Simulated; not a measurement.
# What a change does: single-point calculation on TaN

System: TaN (2 atoms in the cell).
Method of run 1: DFT r2SCAN, scalar-relativistic, plane waves, PAW, no spin polarisation.

The structure derives from an entry of the Crystallography Open Database. Text and figures count atoms from 1; the logs count them from 0 in places.

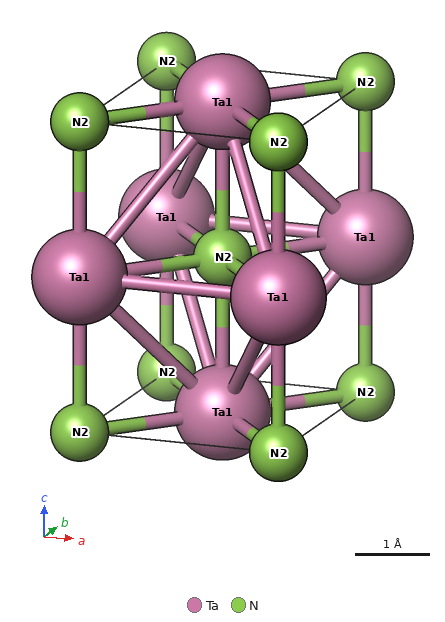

Figure 1. The input geometry (ball-and-stick view of the cell 2 times as large as that of the calculation, set on its symmetry axes, seen slightly off an axis; atoms are numbered from 1 in the order of the input). An atom can appear more than once, as a periodic image.

### Input, run 1
```yaml
crystal:
  lattice:
    - [0.0, 2.3424725859, 2.3424725859]
    - [2.1982663156, 0.1442062703, 2.1982663156]
    - [2.1982663156, 2.1982663156, 0.1442062703]
  atoms:
    - { symbol: Ta, position: [0.5, 0.5, 0.5] }
    - { symbol: "N", position: [0.0, 0.0, 0.0] }
basis:
  ecutwfc: 500
kpoints:
  mp_grid: { grid: [24, 24, 24] }
hamiltonian:
  xc: r2scan
scf:
  occupations: { method: gaussian, width: 0.15 }
output:
  forces: true
  stress: true
  eigenvalues: true
  write_density: true
  write_potential: true
  elf: true
  volumetric_format: npy
```

Command:
```bash
dft run input.yaml --threads 1 --pin off --max-ram 2560MiB --backend cpu --events-out ev --progress --plain --runs-dir out
```

Hardware: 1 thread of Intel Xeon (Sapphire Rapids), 192 GiB of memory available, shared host.

### Output, shortened to warnings, some set-up lines, iterations and results (run 1)
```
Basis set: ecut = 500 eV, 543 PW (Γ), exchange–correlation on 100×96×96 points (64 copies of the dense FFT grid, shifted against one another)
Symmetry: 8 space group operations
k-points: 1963 of 13824
Initial density: superposition of atomic densities (neutral atoms: chi_scale 0, normalization atom), corrected by the library's trained network
[...]
SCF iter   1: F=—  HF=-10330.923536 eV  |F-HF|=—  |Δ(HF+E_count)|=         —  Δρ=8.60e-3  dr2=8.50e-3  dr2_τ=1.38e-1  ethr=1.77e-3  ⟨swp⟩=5.5  Hψ=136538  notcnv=0
SCF iter   2: F=—  HF=-10330.998490 eV  |F-HF|=—  |Δ(HF+E_count)|=   7.50e-2  Δρ=7.00e-3  dr2=7.00e-3  dr2_τ=3.08e-4  ethr=4.72e-5  ⟨swp⟩=2.5  Hψ=62895  notcnv=0  defer=51
SCF iter   3: F=—  HF=-10331.000085 eV  |F-HF|=—  |Δ(HF+E_count)|=   1.59e-3  Δρ=4.27e-3  dr2=3.01e-3  dr2_τ=7.35e-4  ethr=3.89e-5  ⟨swp⟩=2.0  Hψ=35385  notcnv=0  defer=51
SCF iter   4: F=—  HF=-10330.999782 eV  |F-HF|=—  |Δ(HF+E_count)|=   3.03e-4  Δρ=2.59e-3  dr2=1.34e-3  dr2_τ=1.01e-4  ethr=1.67e-5  ⟨swp⟩=1.1  Hψ=25644  notcnv=0  defer=51
SCF iter   5: F=—  HF=-10330.999553 eV  |F-HF|=—  |Δ(HF+E_count)|=   2.29e-4  Δρ=3.23e-4  dr2=1.88e-5  dr2_τ=1.68e-6  ethr=7.46e-6  ⟨swp⟩=2.0  Hψ=34973  notcnv=0  defer=51
SCF iter   6: F=—  HF=-10330.999566 eV  |F-HF|=—  |Δ(HF+E_count)|=   1.33e-5  Δρ=2.40e-4  dr2=1.37e-5  dr2_τ=6.79e-7  ethr=1.04e-7  ⟨swp⟩=2.0  Hψ=33500  notcnv=0  defer=51
SCF iter   7: F=—  HF=-10330.999567 eV  |F-HF|=—  |Δ(HF+E_count)|=   2.82e-7  Δρ=6.79e-5  dr2=1.04e-6  dr2_τ=5.63e-8  ethr=7.59e-8  ⟨swp⟩=2.1  Hψ=33310  notcnv=0  defer=51
SCF iter   8: F=-10330.999567 eV  HF=-10330.999567 eV  |F-HF|=8.62e-9  |Δ(HF+E_count)|=   1.54e-9  Δρ=1.13e-5  dr2=2.58e-8  dr2_τ=1.23e-9  ethr=5.56e-10  ⟨swp⟩=7.2  Hψ=162556 …
SCF 1 converged in 8 iterations: F = -10330.999567 eV  dr2 = 2.58e-8
SCF converged after 8 iterations
Free energy (F): -10330.999567 eV
Harris-Foulkes:  -10330.999567 eV  (|F-HF|=8.62e-9)
Internal energy: -10330.989472 eV  (E = F + TS)
E sigma→0 (E₀):  -10330.994519 eV
Entropy (-TS):   -0.010095 eV (-5.047 meV/atom)
Fermi energy:    21.704683 eV
--- Per-component energies (eV) ---
  E_band       = -57.928845
  E_kinetic    = 503.374540
  E_local      = -580.185182  (includes V_loc(G=0)·N_el)
  E_nonlocal   = 59.863765
  E_hartree    = 196.335000
  E_xc         = -265.934229
  E_vxc        = -308.905003  (∫ρ·V_xc dr)
  E_paw        = -8552.337838  (= ΣΔE_a)
  E_vpaw       = -140.716129  (= ΣTr[D̂ρ^β])
  E_aug_tail   = 0.000081  (compensation charges beyond the density's cutoff)
  E_vtau       = 15.970666  (kinetic-family band-sum trace: ∫τ·v_τ [+ j·A + Jᵃ·Aᵃ] dr)
  E_ewald      = -1691.319765
  E_core_change = -0.785845  (= ΣΔE_core)
  E_smearing   = -0.010095  (= −TS)
  E_closure    = -0.000000  (closes the sum)
  Σ components = -10330.999567   (vs F -10330.999567, Δ=0.00e0)
--- Forces (eV/Å), atoms counted from 1 ---
  atom   1  Ta    -0.00000000     0.00000000     0.00000000
  atom   2  N     -0.00000000    -0.00000000    -0.00000000
  max |Σ_I F_I| component: 3.63e-29 eV/Å
--- Stress (GPa, compression-positive) ---
       -2.846456       0.000000       0.000000
        0.000000       4.740218      -5.427232
        0.000000      -5.427232       4.740218
  P = ⅓ Tr σ = 2.2113 GPa (22.113 kbar)
```

For run 2 the input was changed thus:
```diff
-    - [0.0, 2.3424725859, 2.3424725859]
-    - [2.1982663156, 0.1442062703, 2.1982663156]
-    - [2.1982663156, 2.1982663156, 0.1442062703]
+    - [0.0, 2.239483809, 2.239483809]
+    - [2.1982663156, 0.0412174934, 2.1982663156]
+    - [2.1982663156, 2.1982663156, 0.0412174934]
```

Predict how the results change.

With the same functional and potentials, run 2 lies 27.5 meV per atom lower. The pressure goes from 2.21 to 0.16 GPa. The volume per atom goes from 10.58 to 10.62 Å³. The number of SCF iterations is the same. The plane waves at Γ go from 543 to 537.

### Output, shortened to warnings, some set-up lines, iterations and results (run 2)
```
Basis set: ecut = 500 eV, 537 PW (Γ), exchange–correlation on 96×96×96 points (64 copies of the dense FFT grid, shifted against one another)
Symmetry: 8 space group operations
k-points: 1963 of 13824
Initial density: superposition of atomic densities (neutral atoms: chi_scale 0, normalization atom), corrected by the library's trained network
[...]
SCF iter   1: F=—  HF=-10330.982070 eV  |F-HF|=—  |Δ(HF+E_count)|=         —  Δρ=7.43e-3  dr2=4.07e-3  dr2_τ=1.34e-1  ethr=1.77e-3  ⟨swp⟩=5.5  Hψ=318178  notcnv=0  defer=426
SCF iter   2: F=—  HF=-10331.053710 eV  |F-HF|=—  |Δ(HF+E_count)|=   7.16e-2  Δρ=6.29e-3  dr2=5.45e-3  dr2_τ=2.93e-4  ethr=2.26e-5  ⟨swp⟩=2.0  Hψ=73481  notcnv=0  defer=4807
SCF iter   3: F=—  HF=-10331.054247 eV  |F-HF|=—  |Δ(HF+E_count)|=   5.38e-4  Δρ=3.82e-3  dr2=1.22e-3  dr2_τ=3.42e-4  ethr=2.26e-5  ⟨swp⟩=2.0  Hψ=37840  notcnv=0  defer=4807
SCF iter   4: F=—  HF=-10331.054818 eV  |F-HF|=—  |Δ(HF+E_count)|=   5.70e-4  Δρ=2.47e-3  dr2=1.35e-3  dr2_τ=9.75e-5  ethr=6.75e-6  ⟨swp⟩=2.6  Hψ=46542  notcnv=0  defer=4807
SCF iter   5: F=—  HF=-10331.054511 eV  |F-HF|=—  |Δ(HF+E_count)|=   3.06e-4  Δρ=3.84e-4  dr2=3.41e-5  dr2_τ=1.73e-6  ethr=6.75e-6  ⟨swp⟩=2.0  Hψ=36798  notcnv=0  defer=4807
SCF iter   6: F=—  HF=-10331.054515 eV  |F-HF|=—  |Δ(HF+E_count)|=   3.52e-6  Δρ=1.72e-4  dr2=7.22e-6  dr2_τ=3.15e-7  ethr=1.89e-7  ⟨swp⟩=2.4  Hψ=38106  notcnv=0  defer=4807
SCF iter   7: F=—  HF=-10331.054515 eV  |F-HF|=—  |Δ(HF+E_count)|=   3.52e-8  Δρ=6.86e-5  dr2=1.11e-6  dr2_τ=5.41e-8  ethr=4.01e-8  ⟨swp⟩=2.2  Hψ=37405  notcnv=0  defer=4807
SCF iter   8: F=-10331.054515 eV  HF=-10331.054515 eV  |F-HF|=2.69e-8  |Δ(HF+E_count)|=   2.44e-8  Δρ=1.56e-5  dr2=5.49e-8  dr2_τ=2.73e-9  ethr=5.56e-10  ⟨swp⟩=11.4  …
SCF 1 converged in 8 iterations: F = -10331.054515 eV  dr2 = 5.49e-8
SCF converged after 8 iterations
Free energy (F): -10331.054515 eV
Harris-Foulkes:  -10331.054515 eV  (|F-HF|=2.69e-8)
Internal energy: -10331.045313 eV  (E = F + TS)
E sigma→0 (E₀):  -10331.049914 eV
Entropy (-TS):   -0.009202 eV (-4.601 meV/atom)
Fermi energy:    21.786235 eV
--- Per-component energies (eV) ---
  E_band       = -59.506637
  E_kinetic    = 503.141666
  E_local      = -583.433085  (includes V_loc(G=0)·N_el)
  E_nonlocal   = 59.715193
  E_hartree    = 197.277394
  E_xc         = -265.844090
  E_vxc        = -308.771822  (∫ρ·V_xc dr)
  E_paw        = -8552.299888  (= ΣΔE_a)
  E_vpaw       = -140.672887  (= ΣTr[D̂ρ^β])
  E_aug_tail   = 0.000082  (compensation charges beyond the density's cutoff)
  E_vtau       = 15.961317  (kinetic-family band-sum trace: ∫τ·v_τ [+ j·A + Jᵃ·Aᵃ] dr)
  E_ewald      = -1688.816739
  E_core_change = -0.785845  (= ΣΔE_core)
  E_smearing   = -0.009202  (= −TS)
  E_closure    = 0.000000  (closes the sum)
  Σ components = -10331.054515   (vs F -10331.054515, Δ=0.00e0)
--- Forces (eV/Å), atoms counted from 1 ---
  atom   1  Ta     0.00000000    -0.00000000     0.00000000
  atom   2  N      0.00000000     0.00000000    -0.00000000
  max |Σ_I F_I| component: 3.94e-29 eV/Å
--- Stress (GPa, compression-positive) ---
       -0.355119       0.000000       0.000000
        0.000000       0.410386      -2.092421
        0.000000      -2.092421       0.410386
  P = ⅓ Tr σ = 0.1552 GPa (1.552 kbar)
```

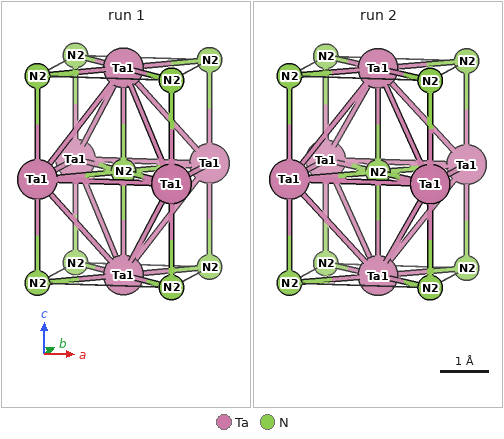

Figure 2. The two input geometries at one scale (ball-and-stick view of the cell 2 times as large as that of the calculation, set on its symmetry axes, seen slightly off an axis). No atom moves by more than 0.005 Å relative to the cell. Cell: a 2.905 → 3.051 Å (+5.0 %), b 3.313 → 3.167 Å (−4.4 %), c stays at 4.397 Å. Volume +0.4 %. Among the contacts that change: Ta1–Ta1 2.905 → 3.051 Å, Ta1–N2 2.203 → 2.199 Å.

### The two runs side by side

```csv
quantity,run 1,run 2
outcome,converged,converged
free energy per atom (eV),−5165.4998,−5165.5273
"energy per atom, smearing taken to zero (eV)",−5165.4973,−5165.5250
gap on the mesh (eV),0.00,0.00
pressure (GPa),2.21,0.16
volume per atom (Å³),10.58,10.62
largest force (eV/Å),0.000,0.000
SCF iterations,8,8
irreducible k-points,1963,1963
plane waves at Γ,543,537
wall time (shared host),76 s,98 s
```

For both runs: Spin–orbit coupling is left out, which matters for Ta.
